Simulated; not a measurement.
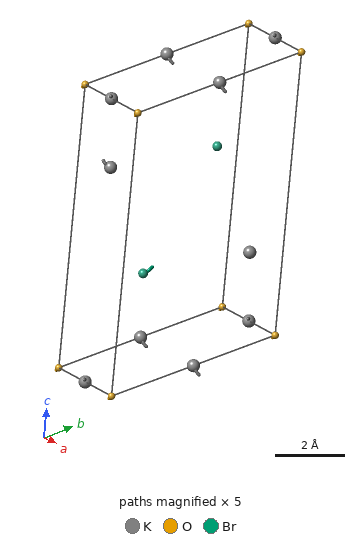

A Born-Oppenheimer molecular dynamics run of a 7-atom cell of K4Br2O (set up in I4/mmm), 30 fs long. Dots mark each atom's position at evenly spaced times, in the colour of its element; spheres stand at the starting positions. The excursions are magnified 5 times. Seen slightly off an axis in the simulation cell.

The calculation used DFT, PAW plane waves, PBE. Run with plane-wave cutoff 420 eV; k-point mesh 3 × 3 × 2; cold smearing 0.15 eV; Langevin thermostat (NVT); set temperature 100 K; time step 1 fs.

### Describe the motion.

In the second half of the run the atoms are, in the root-mean-square, this far from where they began (common drift taken out): O 0.07 Å, K 0.05 Å, Br 0.04 Å. The run lasts only 30 fs, too short to tell vibration from diffusion. Over the second half the temperature averages 77 K (spread ±6 K). The potential energy in the second half lies on average 3.5 meV per atom above the first frame.

Cost: the run behind this (7 atoms in its input) took 2.8 min (wall time) on 2 threads of Arm Neoverse N1, with a peak memory of 0.51 GiB. The host was shared with other jobs. The program was a development build.
